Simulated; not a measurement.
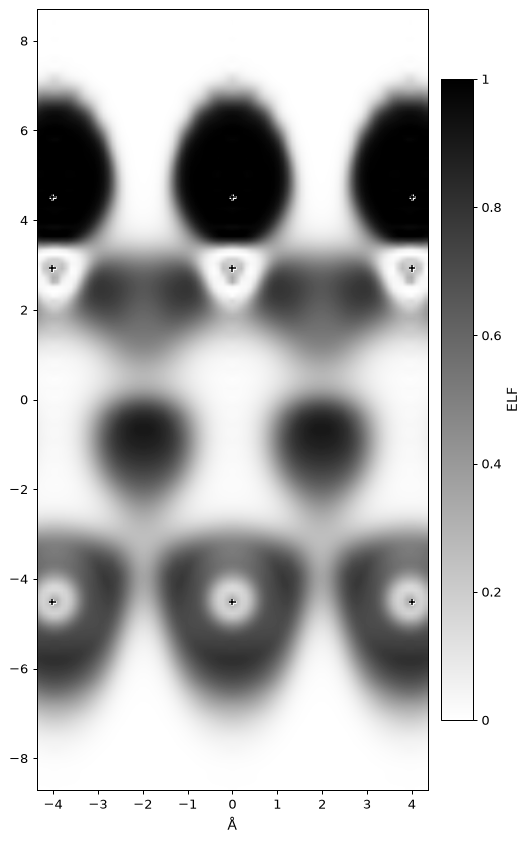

The electron localisation function on a plane through atoms (crosses mark nuclei in the plane).

Level of theory: DFT PBEsol, scalar-relativistic, plane waves, PAW.

Candidates:
A. P, a = 2.43 Å, b = 19.17 Å, c = 2.43 Å, α = 89.99°, β = 90.00°, γ = 90.00°. Space group Cmmm; a cell that goes back to a database of computed crystals (as listed there, or changed since), not necessarily the ambient phase; not relaxed (largest force 0.5 eV/Å).
B. YSe, a = 3.74 Å, b = 3.74 Å, c = 5.98 Å, α = 90.00°, β = 90.00°, γ = 90.00°. Space group I4/mmm; changed on purpose from its base cell (strain -0.080 along x and y, +0.040 along z, atoms carried along); computed pressure about 15 GPa in this cell; computed without spin polarisation.
C. Al3As3H (slab), a = 4.01 Å, b = 4.01 Å, c = 26.37 Å, α = 90.00°, β = 90.00°, γ = 120.00°. Relaxed with some atoms or directions held in place (force components of up to 0.4 eV/Å remain); spin-polarised.

Question: Which system is this?

Answer: Candidate C: Al3As3H on the (11̄0) plane of the calculation cell, a cut from vacuum to vacuum, which holds As, Al and H. Al–H (1.59 Å): the ELF peaks at about 1 in the valence shell of H, 0.5 Å from its nucleus, and is about 1 at the midpoint.

Wall time of the runs: PBEsol single point (2 runs, 2 to 4 atoms), 12 to 63 s each on 1 to 2 threads; PBEsol relaxation (7 atoms), 1.8 min on 2 threads. They ran on AMD EPYC 7R43 (Zen 3) or Intel Xeon Platinum 8259CL (Skylake/Cascade Lake). This isn't a like-for-like benchmark. The hosts were shared, and the program was a development build.
